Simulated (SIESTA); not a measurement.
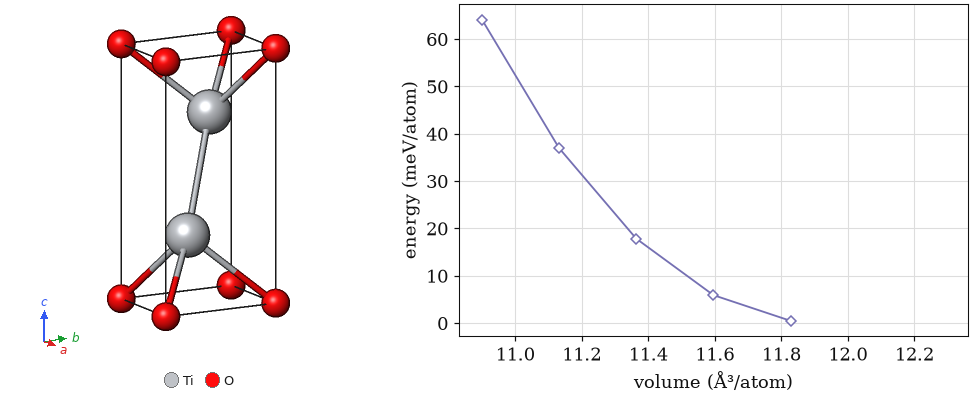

The plot gives the computed energy against volume for Ti₂O, space group P-3m1 (No. 164). The conventional cell is drawn beside the plot.

Starting cell:
```xyz
3
Lattice="2.9194 0.0000 0.0000 -1.4597 2.5283 0.0000 0.0000 0.0000 4.7130" Properties=species:S:1:pos:R:3 pbc="T T T"
Ti    0.0000    1.6855    3.3993
Ti    1.4597    0.8428    1.3137
O     0.0000    0.0000    0.0000
```

How it was computed, with SIESTA 5.4.2: DFT in numerical atomic orbitals with pseudopotentials, no spin polarisation; energies at scaled volumes of the given cell, shape and fractions fixed, counted from the fit's minimum, third-order Birch-Murnaghan fit. Level: PBEsol.

- k mesh: 10×10×6
- occupations: Fermi–Dirac
- smearing width: 0.05 eV
- potentials: PseudoDojo 0.4 standard, converted to PSML, two zetas on semicore shells
- program settings: basis DZP, mesh cutoff 800 Ry

The points at volume 12.06 Å³/atom and 12.29 Å³/atom are left out of the plot. What values does the calculation give there?

```json
{"volume (Å³/atom)": "12.06", "energy (meV/atom)": "0.97"}
{"volume (Å³/atom)": "12.29", "energy (meV/atom)": "6.82"}
```

Limits of the calculation: mulliken charges mean little with such far-reaching orbitals; the atomic fractions, and in a volume scan the shape, are frozen while scaling, which makes layered, chain and framework solids too stiff.

Wall times with 3 atoms in the input, where recorded: PBEsol single point (6 runs), 80 to 92 s each; PBEsol equation of state, 9.8 min. They ran on one thread of Intel Xeon 6975P-C (Granite Rapids). This isn't a like-for-like benchmark. The hosts were shared, so the times are rough.
